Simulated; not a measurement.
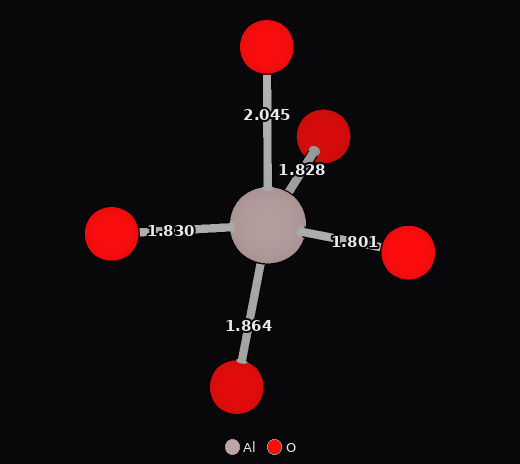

The surroundings of site Al1 (at 0.580, 0.834, 0.158) in Al2O3 (P2_1/c), with bond lengths in Å.

Source of the atomic positions: the input geometry of an electronic-structure calculation (not necessarily at equilibrium).

```
Al O
1.0
     3.15695    0.00000    0.00000
     0.00000   12.01666    0.00000
    -1.39508    0.00000    5.01201
Al O
8 12
Cartesian
  1.6113 10.0245 0.7922
  2.3369 6.8109 0.8925
  0.1225 0.8026 1.6135
  0.8481 4.0162 1.7138
  0.9138 8.0004 3.2982
  1.6394 11.2141 3.3985
  -0.5751 5.2058 4.1195
  0.1506 1.9921 4.2198
  0.0494 10.4996 0.0304
  1.8748 8.3450 0.0284
  1.6927 11.9213 1.5531
  0.7667 5.9130 0.9529
  2.4100 4.4913 2.4756
  0.5846 2.3366 2.4776
  1.1773 9.6800 2.5344
  -0.6481 7.5254 2.5364
  0.9952 6.1037 4.0591
  0.0692 0.0954 3.4589
  -0.1129 3.6717 4.9836
  1.7124 1.5171 4.9816
```

Bond valence s = exp((R0 − d)/b), R0 fitted to published crystal structures with b = 0.37 Å; R0 in Å: Al3+–O 1.637.

Q: Calculate the bond-valence sum of Al1 from the bonds drawn.

A: 1 × 0.642 + 1 × 0.597 + 1 × 0.594 + 1 × 0.541 + 1 × 0.332 = 2.71 v.u., against a formal valence of 3: underbonded (bonds long for this ion) by 0.29.

Q: And over the whole structure?

A:
```tsv
site	x, y, z	formal valence	bond-valence sum	difference
Al1	0.580, 0.834, 0.158	+3	2.80	-0.20
Al2	0.819, 0.567, 0.178	+3	3.00	0.00
O1	0.018, 0.874, 0.006	−2	1.97	-0.03
O2	0.596, 0.694, 0.006	−2	1.82	-0.18
O3	0.673, 0.992, 0.310	−2	2.01	0.01
```

These sums include all anions within 5 Å. The global instability index (root mean square of the differences over all atoms) is 0.12 v.u.: moderate strain, common in real structures. The cell was not relaxed for this table, and a volume that is off by a few per cent shifts all sums together.

The PBE single point behind this (20 atoms in its input) took 11 s of wall time on 4 threads of Arm Neoverse V2, with a peak memory of 0.88 GiB. Launch command: `dft run input.yaml --threads 4 --pin off --max-ram 7168MiB --backend cpu --events-out ev --progress --plain --runs-dir out`. The host was shared, and the program was a development build.
